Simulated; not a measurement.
Given this structure:

```
CELL_PARAMETERS angstrom
4.37437 0.00000 0.00000
0.00000 4.37437 0.00000
0.00000 0.00000 6.00614
ATOMIC_POSITIONS crystal
Li 0.00000 0.50000 0.25000
Li 0.50000 0.00000 0.25000
Se 0.00000 0.00000 0.00000
Li 0.50000 0.00000 0.75000
Li 0.00000 0.50000 0.75000
Se 0.50000 0.50000 0.50000
```

What would you see if this were drawn?

Answer. The structure is one of Li₂Se. Space group I4/mmm (No. 139), lattice body-centred tetragonal. The cell has 6 atoms, namely 4 Li, 2 Se. Each Li is bonded to four Se in a tetrahedral arrangement at 2.65 Å. Around each Se lie eight Li in a cubic arrangement at 2.65 Å. The bonds build a three-dimensional framework.

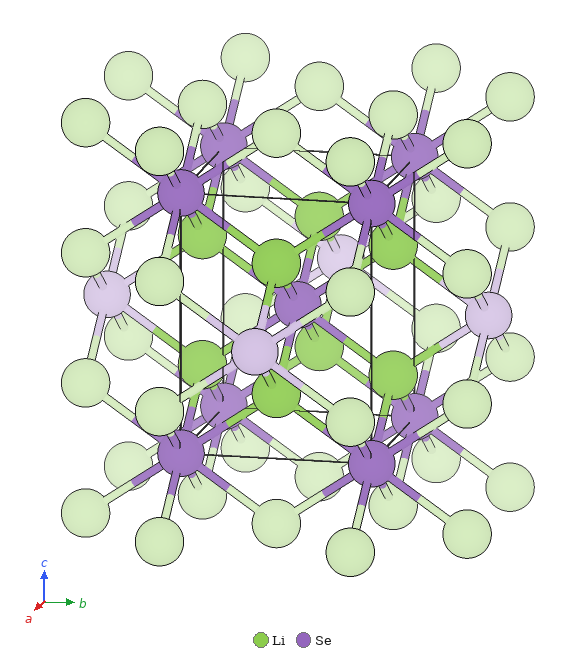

Ball-and-stick drawing of the structure, looking slightly off an axis. The conventional unit cell is drawn as a box. Neighbours across the faces are drawn wherever a bond reaches them, in fainter colours. Colours: lithium green, selenium purple.

The structure comes from a structure as deposited in the Crystallography Open Database. The cell was then strained or its atoms displaced on purpose. It was run through an electronic-structure code as a DFT input.

The PBEsol single point behind this (3 atoms in its input) needed 2.4 s of wall time on one thread (processor not recorded). Command: `dft run input.yaml --threads 1 --pin off --max-ram 1331MiB --backend cpu --events-out ev --progress --plain --runs-dir out`. The program was a development build.
